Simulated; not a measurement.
InHO2, space group Pnnm (No. 58), a = 4.524 Å, b = 5.281 Å, c = 3.289 Å, α = 90.00°, β = 90.00°, γ = 90.00°

```
site  Wyckoff       x       y       z
  In       2a  0.5000  0.5000  0.5000
   H       2c  0.5000  0.0000  0.5000
   O       4g  0.2797  0.8694  0.5000
```

The structure is the input geometry of an electronic-structure calculation and need not be at equilibrium.

Describe the coordination of In.

InO6: a slightly distorted octahedron (coordination number 6, S = 0.30; next best trigonal prism, S = 16.1). Bonds: 6 × In–O 2.19 Å. The next neighbour, not counted, lies at 2.64 Å.

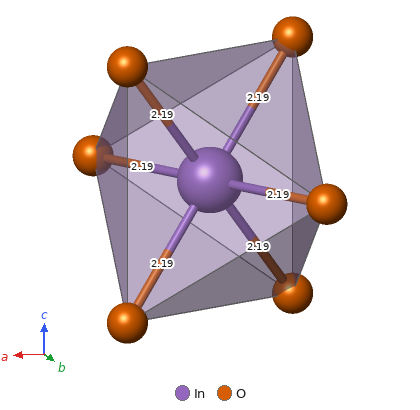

The polyhedron about In. Shape measures S are computed against regular polyhedra or, for capped shapes, the nearer of the equal-edge and equal-bond forms.

The PBE single point behind this (16 atoms in its input) took 1.2 s of wall time on 4 threads (processor not recorded). The program was a development build.
